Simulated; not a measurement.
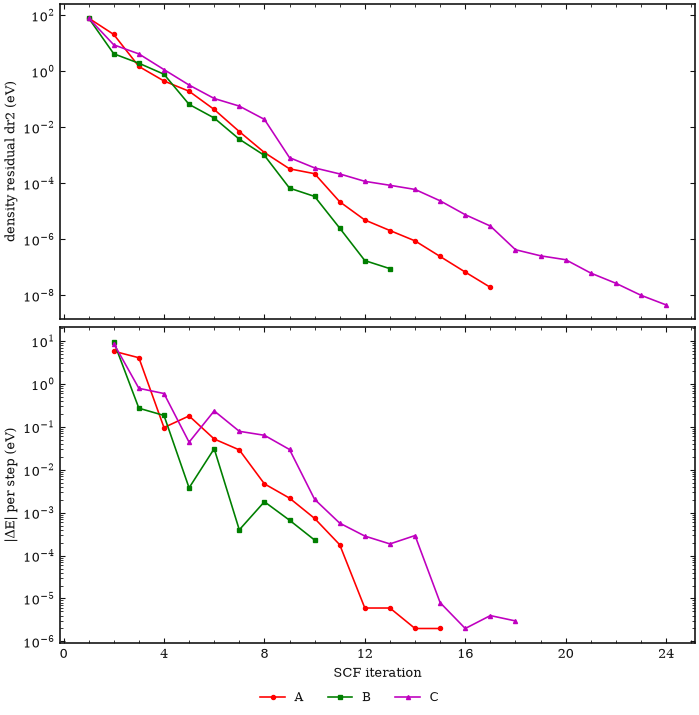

Several SCF runs on one cell, each with SCF settings of its own.
The run: Mn3O4 (I4_1/amd, 14 atoms in the cell), by DFT, PBE, PAW, plane waves, scalar-relativistic; cutoff 420 eV, 3×3×4 k-mesh, Fermi–Dirac smearing of 0.03 eV, collinear spins.

A: Anderson, beta 0.5, backtracking line search
B: default SCF settings
C: Broyden, beta 0.1, history 3, no preconditioner

Q: How did each run end?

A: Run B converged in 13 iterations. Run A converged in 17 iterations. Run C converged in 24 iterations.

Q: Which setting needs the fewest iterations here?

A: Run B (default SCF settings), with 13 against 17 for the next.

The converged runs agree in energy within 1 meV per atom.

Time and hardware: 3 timed runs behind this (inputs of 14 atoms) took 24 to 29 s of wall time each, on 2 threads of Arm Neoverse V2. The hosts were shared, so the times are rough. The program was a development build.
